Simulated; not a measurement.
System Be₂C (space group Fm-3m, No. 225); source of the atomic positions: a calculation's input that goes back to an entry of the Crystallography Open Database (an earlier step may have relaxed or displaced it).

```
Be C
1.0
     4.33000    0.00000    0.00000
     0.00000    4.33000    0.00000
     0.00000    0.00000    4.33000
Be C
8 4
Direct
  0.25000 0.75000 0.75000
  0.25000 0.25000 0.75000
  0.25000 0.25000 0.25000
  0.25000 0.75000 0.25000
  0.75000 0.75000 0.25000
  0.75000 0.25000 0.25000
  0.75000 0.25000 0.75000
  0.75000 0.75000 0.75000
  0.00000 0.00000 0.00000
  0.00000 0.50000 0.50000
  0.50000 0.00000 0.50000
  0.50000 0.50000 0.00000
```

Bonds are taken as Be–C below 2.1 Å. Simplification: prune 0- and 1-connected atoms, fold 2-connected ones into links.

What net does this leave?

The result is a binodal (4,8)-connected, three-periodic net: Be is a 4-connected node; C is an 8-connected node, in the ratio 2:1. It is the flu net, known from fluorite. It is a single net, without interpenetration.

| node | links | point symbol | coordination sequence |
| --- | --- | --- | --- |
| Be | 4 | 4⁶ | 4 22 24 82 64 182 124 322 204 502 |
| C | 8 | 4¹²·6¹²·8⁴ | 8 12 48 42 128 92 248 162 408 252 |

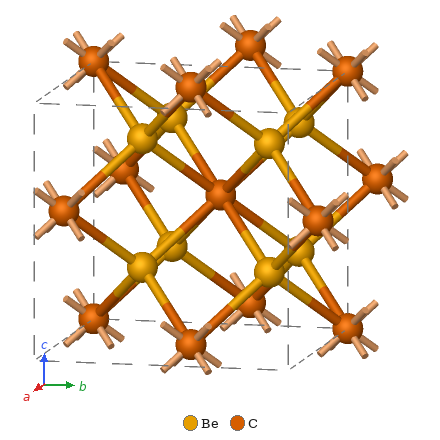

Nodes are coloured by topological kind. Short stubs are edges that leave the cut-out.

Cost: the run behind this (3 atoms in its input) took 6 s of wall time on one thread (processor not recorded). The program was a development build.
